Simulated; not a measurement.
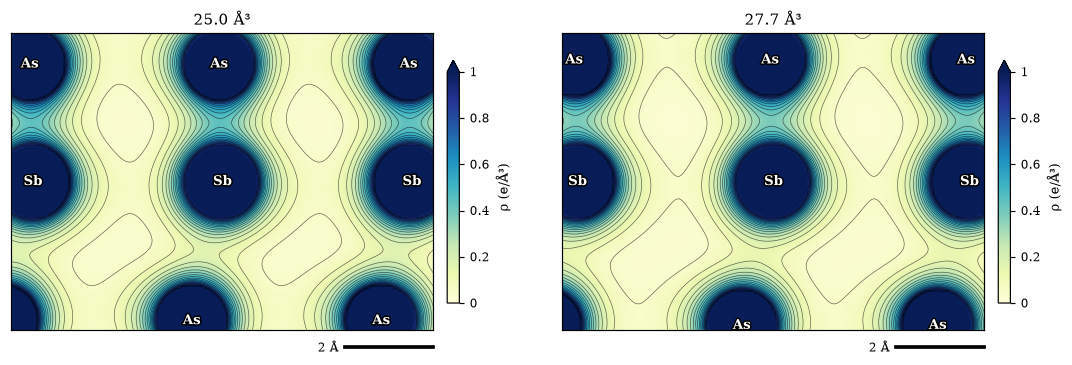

SbAs. The valence charge density (pseudo) of cells scaled evenly to different volumes (given per atom above each panel), on the (11̄0) plane of each (indices in the axes of the cell below), at one length scale and on one colour scale.

A structure from a database of computed crystals, not necessarily the ambient phase.

Theory: Kohn-Sham DFT of a periodic cell, PBE, built-in PAW.

In a PAW calculation such maps are meaningful between the atoms, not at the nuclei.

The largest cell:

```yaml
crystal:
  lattice:
    - [2.05946, 1.18903, 3.76550]
    - [-2.05946, 1.18903, 3.76550]
    - [0.00000, -2.37806, 3.76550]
  atoms:
    - { symbol: Sb, position: [0.77090, 0.77090, 0.77090] }
    - { symbol: As, position: [0.22910, 0.22910, 0.22910] }
```

| volume (Å³/atom) | Sb–As contact in the plane (Å) | ρ at its midpoint (e/Å³) | pressure (GPa) | 
| --- | --- | --- | --- |
| 25.00 | 2.673 | 0.437 | 5.6 | 
| 26.07 | 2.711 | ? | ? | 
| 27.66 | 2.765 | 0.383 | −1.2 | 

### Estimate the missing row, and compare with the calculation.

Over the known rows ln ρ falls by 1.43 per Å of Sb–As distance (the line through the two), which gives 0.414 e/Å³ at 2.711 Å; the calculation gives 0.414 e/Å³. For the pressure, a straight line in volume between the neighbouring rows gives 2.9 GPa; the calculation gives 2.5, lower because pressure rises ever faster on compression.

Time and hardware: 3 timed runs behind this (PBE single point; inputs of 2 atoms) needed 6.3 to 6.6 s of wall time each, on one thread of Intel Xeon at 2.3 GHz. Launch command: `dft run input.yaml --threads 1 --pin off --max-ram 3584MiB --backend cpu --events-out ev --progress --plain --runs-dir out`. The hosts were shared, so the times are rough. The program was a development build.
